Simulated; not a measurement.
System: CaGaSiH.

Input file:

```
crystal:
  lattice:
    - [4.0911015028, 0.0, 0.0]
    - [-2.0455507514, 3.5429978309, 0.0]
    - [0.0, 0.0, 4.7628]
  atoms:
    - { symbol: Ca, position: [0.3333333333, 0.6666666667, 0.0] }
    - { symbol: Ga, position: [0.0, 0.0, 0.5568] }
    - { symbol: Si, position: [0.6666666667, 0.3333333333, 0.4337] }
    - { symbol: H, position: [0.0, 0.0, 0.925] }
basis:
  ecutwfc: 520.0
kpoints:
  mp_grid: { grid: [12, 12, 8] }
hamiltonian:
  xc: pbesol
  pseudopotentials: { kind: paw }
scf:
  occupations: { method: gaussian, width: 0.01 }
output:
  forces: true
  stress: true
  eigenvalues: true
  write_density: true
  write_potential: true
  elf: true
  volumetric_format: npy
relax:
  adjacent_minimum: "off"
  f_tol: 0.005
  max_steps: 80
  cell: { stress_tol: 0.05 }
```

Run with:

```sh
dft run input.yaml --threads 1 --pin off --max-ram 2048MiB --backend cpu --events-out ev --progress --plain --runs-dir out
```

Below, planes, directions and counts refer to the conventional cell (a = 4.05 Å, b = 4.05 Å, c = 4.63 Å, α = 90.00°, β = 90.00°, γ = 120.00°).

The fields are those of the relaxed geometry.

Space group P3m1.

Method: DFT PBEsol, scalar-relativistic, plane waves, PAW.

> What will maps of the valence pseudo-density and electron localisation function show?

Ga–H (1.75 Å): the density is about 0.64 e/Å³ at the midpoint; the ELF climbs to about 1 towards the hydrogen.
Ca–H (2.36 Å): ρ at the midpoint is about 0.18 e/Å³; the ELF climbs to about 1 towards the hydrogen.
Ga–Si (2.41 Å): ρ is about 0.46 e/Å³ halfway; the ELF peaks at about 0.85 between the atoms.
Ca–Si (3.09 Å): the density is about 0.14 e/Å³ at the midpoint; the ELF peaks at about 0.80 in the valence shell of Si, 1.0 Å from its nucleus, and drops to about 0.10 between the two atoms.

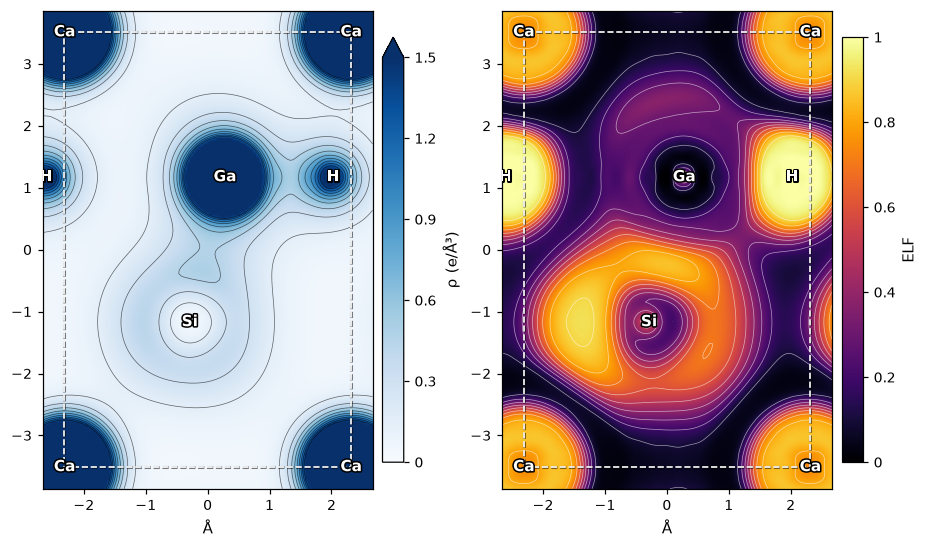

Computed valence pseudo-density and electron localisation function on the (110) plane of the conventional cell, in this order. 

The density is the valence pseudo-density of a PAW calculation; it isn't the true density close to the nuclei.

Timing: the PBEsol cell relaxation behind this (4 atoms in its input) took 7.3 min on one thread of Arm Neoverse N1, with a peak memory of 0.55 GiB. The host was shared with other jobs. The program was a development build.
